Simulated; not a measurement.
# Single-point calculation of CoPdO2 (part 1 of 3)

CoPdO2 (R-3m, 4 atoms in the cell), computed with DFT PBEsol+U, scalar-relativistic, plane waves, PAW, Ueff = 6 eV on Co atom 1 d; Ueff = 6 eV on Pd atom 2 d, spin-polarised.

The structure derives from an entry of the Crystallography Open Database. It belongs to a series of runs on one base structure; here: ferromagnetic start, free, natural orbitals of the symmetric run filled by rank. Figures and captions count atoms from 1; the log counts them from 0 in places.

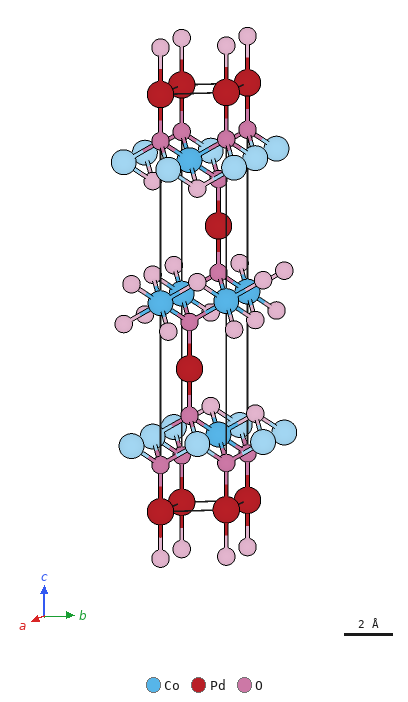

The structure as given in the input (ball-and-stick view of the cell 3 times as large as that of the calculation, set on its symmetry axes, seen slightly off an axis; neighbours outside the cell are drawn fainter).

## Summary

| quantity | value |
| --- | --- |
| outcome | converged |
| space group (tolerance 0.01 Å) | R-3m (166) |
| electrons treated | 47 |
| free energy | −13114.3163 eV |
| Fermi energy | 13.814 eV |
| gap on the k-point mesh | none (metallic) |
| net moment of the cell | 2.21 μB |
| integrated absolute moment | 2.82 μB |
| pressure | 13.92 GPa |
| largest force (length of the vector) | 0.925 eV/Å |
| hardware | 2 threads of Arm Neoverse V2, 24 GiB of memory available, shared host |
| wall time | 53 s (CPU time 1.7 min) |
| peak memory | 0.64 GiB |

The program warns: the typed occupations were not kept; the occupation matrices lower the symmetry. The cell is under a pressure of 13.9 GPa at this level, so it is not at its volume of zero pressure.

## The input
```yaml
crystal:
  lattice:
    - [1.42249981, 0.82128065, 5.96000126]
    - [-1.42249981, 0.82128065, 5.96000126]
    - [0.0, -1.6425613, 5.96000126]
  atoms:
    - { symbol: Co, position: [0.5, 0.5, 0.5], spin: 3.0 }
    - { symbol: Pd, position: [0.0, 0.0, 0.0], spin: 2.0 }
    - { symbol: O, position: [0.11215, 0.11215, 0.11215] }
    - { symbol: O, position: [0.88785, 0.88785, 0.88785] }
basis:
  ecutwfc: 420
  ecutrho_ratio: 4
kpoints:
  mp_grid: { grid: [8, 8, 8] }
hamiltonian:
  xc: pbesol
  hubbard:
    sites:
      - { site: 0, l: d, u_eff: 6.0, starting_ns: [{ spin: up, occupation_matrix: s0up }, { spin: down, occupation_matrix: s0down }] }
      - { site: 1, l: d, u_eff: 6.0, starting_ns: [{ spin: up, occupation_matrix: s1up }, { spin: down, occupation_matrix: s1down }] }
    occupation_matrices:
      s0up:
        matrix:
          - [0.97, 0.0, 0.0, 0.0, 0.0]
          - [0.0, 0.97, 0.0, 0.0, 0.0]
          - [0.0, 0.0, 0.97, 0.0, 0.0]
          - [0.0, 0.0, 0.0, 0.97, 0.0]
          - [0.0, 0.0, 0.0, 0.0, 0.97]
      s0down:
        matrix:
          - [0.02, 0.0, 0.0, 0.0, 0.0]
          - [0.0, 0.43, 0.0, 0.0, -0.47053]
          - [0.0, 0.0, 0.43062, -0.47062, 0.0]
          - [0.0, 0.0, -0.47062, 0.55938, 0.0]
          - [0.0, -0.47053, 0.0, 0.0, 0.56]
      s1up:
        matrix:
          - [0.97, 0.0, 0.0, 0.0, 0.0]
          - [0.0, 0.97, 0.0, 0.0, 0.0]
          - [0.0, 0.0, 0.97, 0.0, 0.0]
          - [0.0, 0.0, 0.0, 0.97, 0.0]
          - [0.0, 0.0, 0.0, 0.0, 0.97]
      s1down:
        matrix:
          - [0.02, 0.0, 0.0, 0.0, 0.0]
          - [0.0, 0.97, 0.0, 0.0, 0.0]
          - [0.0, 0.0, 0.95294, 0.12615, 0.0]
          - [0.0, 0.0, 0.12615, 0.03706, 0.0]
          - [0.0, 0.0, 0.0, 0.0, 0.97]
    ns_hold: { iters: 10 }
scf:
  occupations: { method: gaussian, width: 0.05 }
  lower_state_search: "off"
  max_iter: 150
output:
  forces: true
  stress: true
  eigenvalues: true
  populations: true
  hubbard: { sites: [{ site: 0, l: d }, { site: 1, l: d }] }
  write_density: true
  write_potential: true
  elf: true
  volumetric_format: npy
magnetization:
  spin_polarized: true
```

Launch command:
```bash
dft run input.yaml --threads 2 --pin off --max-ram 3072MiB --backend cpu --events-out ev --progress --plain --runs-dir out
```

## What the program printed
```
Warning: crystal.symmetry: narrowed to the stabiliser of the occupation matrices — unitary ops 12 → 4; lowered by the specified shells (site 0, l: d), (site 1, l: d); largest admitted image defect 4.4e-16, smallest excluded 7.0e-1 — at a splitting's scale: the group the occupation matrices' own texture admits
basis.fft_grid_basis auto: the FFT boxes are laid along the combinations [[1, -1, 0], [0, 1, 0], [0, -1, 1]] of the cell's own vectors, 2.845, 6.182 and 2.845 Å long. The dense box has 20×45×20 points. Along the cell's own vectors, as sized, it would have 45×45×45, 5.06 times as many. Of the 12 symmetry operations that the crystal satisfies within crystal.symmetry.tolerance (time reversal apart; of a slab, those that keep its plane) the dense box along the cell's own vectors carries 12, and the one as laid loses 8 of those. basis.fft_grid_basis: typed keeps the cell's own vectors: state it where this run's energies or levels are differenced outside the engine with another run's, or held beside a run that keeps those vectors. Those combinations have planes normal to reciprocal vector 3, as the cell's own vectors have. Each planar average written beside output.write_density, output.write_potential has a row for each plane of the box: 20. The volumetric files lie along those combinations, not along the cell's own vectors: a cube or XSF file states them, and fields.json those of NumPy files.
Co: projections on atomic orbitals take those of the free atom [Ne] 3s2 3p6 3d7 4s2, of charge +0.00 (hamiltonian.pseudopotentials.projection_atoms); the dataset's partial waves leave at most 1.4e-6 of an orbital's norm unspanned inside its sphere
Pd: projections on atomic orbitals take those of the free atom [Ar 3d10] 4s2 4p6 4d10, of charge +0.00 (hamiltonian.pseudopotentials.projection_atoms); the dataset's partial waves leave at most 1.0e-5 of an orbital's norm unspanned inside its sphere
O: projections on atomic orbitals take those of the free atom [He] 2s2 2p4, of charge +0.00 (hamiltonian.pseudopotentials.projection_atoms); the dataset's partial waves leave at most 1.9e-8 of an orbital's norm unspanned inside its sphere
Engine: dft, aarch64-unknown-linux-gnu
Pseudopotentials: kind: paw
Pseudopotential: Co, paw, valence charge 17, recommended cutoff 420 eV (normal), Co.paw
Pseudopotential: Pd, paw, valence charge 18, recommended cutoff 420 eV (normal), Pd.paw
Pseudopotential: O, paw, valence charge 6, recommended cutoff 420 eV (normal), O.paw
Functional definition: PBEsol
  exchange = pbesol_x
  correlation = pbesol_c
Crystal: 4 atoms, lattice volume = 41.777 Å³
Basis set: ecut = 420 eV, 829 PW (Γ), FFT grids on a1−a2, a2, −a2+a3, exchange–correlation on 40×90×40 points (8 copies of the dense FFT grid, shifted against one another)
Bands: 32, of which v1, the nominal top of the filled ones, is band 24 counted from 1 (23 counted from 0)
Symmetry: 4 space group operations
k-points: 150 of 512
Non-local potential: Co, projectors of the file, l = 0: 3, l = 1: 2, l = 2: 3, l = 3: 1
Non-local potential: Pd, projectors of the file, l = 0: 2, l = 1: 2, l = 2: 2, l = 3: 1
Non-local potential: O, projectors of the file, l = 0: 2, l = 1: 2, l = 2: 1
PAW form: soft (Blöchl's): semilocal exchange-correlation on the pseudo side does not see the compensation charge
PAW frozen core: Co, regenerated for the run's functional, and the local potential with it (the file was generated under x = pbe(κ = 0.804, μ = 0.2195149727645171), c = pbe(β = 0.06672455060314922))
PAW frozen core: Pd, regenerated for the run's functional, and the local potential with it (the file was generated under x = pbe(κ = 0.804, μ = 0.2195149727645171), c = pbe(β = 0.06672455060314922))
PAW frozen core: O, regenerated for the run's functional, and the local potential with it (the file was generated under x = pbe(κ = 0.804, μ = 0.2195149727645171), c = pbe(β = 0.06672455060314922))
PAW one-centre angular grid: Co, 590 points (default); XC on 64 Gauss nodes
PAW one-centre angular grid: Pd, 590 points (default); XC on 64 Gauss nodes
PAW one-centre angular grid: O, 110 points (default); XC on 64 Gauss nodes
Initial density: superposition of atomic densities (chi_scale 0.1, normalization cell, long waves kept (reshape's long-wave potential 0.32 eV rms))
Starting moments: Σ|m| = 5 μB on 2 of 4 sites
Initial wavefunctions: pseudopotential atomic-orbital guess
Functional: x = pbesol(κ = 0.804, μ = 0.12345679012345678), c = pbesol(β = 0.046)
```
